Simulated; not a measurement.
## Electronic structure of SiGe (interface cell) in real space

Input file:

```
crystal:
  lattice:
    - [3.8417168286, 0.0, 0.0]
    - [0.0, 5.4330080418, 0.0]
    - [19.2075150769, 27.1694666357, 19.917875085]
  atoms:
    - { symbol: Si, position: [0.3744915886, 0.8744641507, 0.0251030794] }
    - { symbol: Si, position: [0.8744915886, 1.1244641507, 0.0251030794] }
    - { symbol: Si, position: [0.3923238123, 0.892190966, 0.121542002] }
    - { symbol: Si, position: [0.8923238123, 1.142190966, 0.121542002] }
    - { symbol: Si, position: [0.410156036, 0.9099177813, 0.2179809247] }
    - { symbol: Si, position: [0.910156036, 1.1599177813, 0.2179809247] }
    - { symbol: Si, position: [0.4279882597, 0.9276445966, 0.3144198473] }
    - { symbol: Si, position: [0.9279882597, 1.1776445966, 0.3144198473] }
    - { symbol: Si, position: [0.4458204834, 0.9453714119, 0.4108587699] }
    - { symbol: Si, position: [0.9458204834, 1.1953714119, 0.4108587699] }
    - { symbol: Ge, position: [0.4458718647, 0.9392014855, 0.510848084] }
    - { symbol: Ge, position: [0.945769102, 1.2015413384, 0.5108694559] }
    - { symbol: Ge, position: [0.428039641, 0.9214746702, 0.6144091613] }
    - { symbol: Ge, position: [0.9279368783, 1.1838145231, 0.6144305333] }
    - { symbol: Ge, position: [0.4102074173, 0.9037478549, 0.7179702387] }
    - { symbol: Ge, position: [0.9101046546, 1.1660877078, 0.7179916106] }
    - { symbol: Ge, position: [0.3923751936, 0.8860210396, 0.8215313161] }
    - { symbol: Ge, position: [0.8922724309, 1.1483608925, 0.821552688] }
    - { symbol: Ge, position: [0.3745429699, 0.8682942243, 0.9250923934] }
    - { symbol: Ge, position: [0.8744402072, 1.1306340772, 0.9251137654] }
basis:
  ecutwfc: 420
kpoints:
  mp_grid: { grid: [9, 7, 2] }
hamiltonian:
  xc: pbesol
scf:
  occupations: { method: gaussian, width: 0.1 }
output:
  forces: true
  stress: true
  eigenvalues: true
  populations: true
  write_density: true
  write_potential: true
  elf: true
  volumetric_format: npy
relax:
  adjacent_minimum: "off"
  f_tol: 0.02
  max_steps: 70
  cell: { fix: [a, b, gamma], stress_tol: 0.15 }
```

Run with:

```sh
dft run input.yaml --threads 2 --pin off --max-ram 6144MiB --backend cpu --events-out ev --progress --plain --runs-dir out
```

The fields are those of the relaxed geometry.

Computed pressure about 3 GPa in this cell.

The calculation used an electronic-structure code, DFT PBEsol, scalar-relativistic, plane waves, PAW.

Core electrons are frozen (PAW), and the valence fields are smoothed inside the atomic spheres.

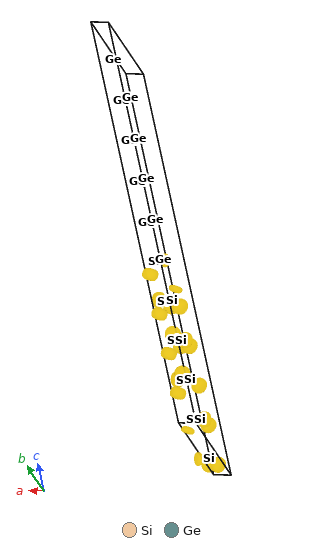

Figure 1. Isosurface of the ELF at 0.8 (yellow), seen at an oblique angle. Core shells and regions of very low density are left out.

Q: Describe the localisation domains.

A: The surface consists of four regions between bonded Ge–Si atoms and 18 regions between bonded Si–Si atoms, counted in one cell of 20 atoms. Any copies at cell faces, edges or corners count once. Profiles from the grid: Si–Si (2.34 Å): the ELF peaks at about 0.95 between the atoms. Si–Ge (2.39 Å): the ELF peaks at about 0.90 between the atoms.

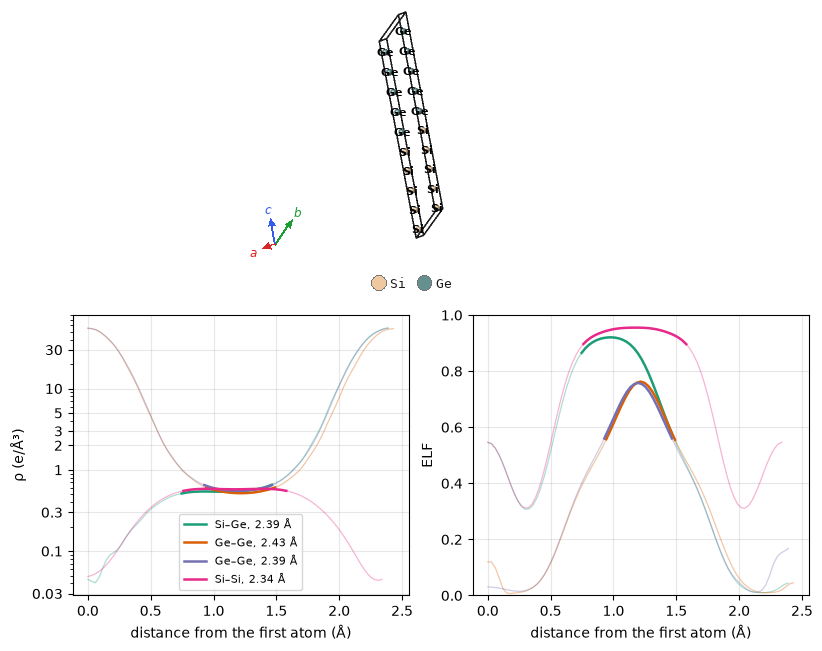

Figure 2. Valence electron density and ELF along straight lines between neighbouring atoms. Thin, pale parts lie inside the atomic spheres. The structure is drawn too.

Q: Compare the contacts.

A: Si–Ge (2.39 Å): the density is about 0.54 e/Å³ at the midpoint; the ELF peaks at about 0.90 between the atoms.
Ge–Ge (2.43 Å): the density is about 0.52 e/Å³ at the midpoint; the ELF peaks at about 0.75 between the atoms.
Ge–Ge (2.39 Å): ρ is about 0.55 e/Å³ halfway; the ELF peaks at about 0.75 between the atoms.
Si–Si (2.34 Å): ρ is about 0.58 e/Å³ halfway; the ELF peaks at about 0.95 between the atoms.

Q: Does the calculation make it a metal, or give it a gap?

A: It has no gap at the Fermi level at this level of theory.

Cost: the PBEsol cell relaxation behind this (20 atoms in its input) took 5.8 min of wall time on 2 threads (processor not recorded). The program was a development build.
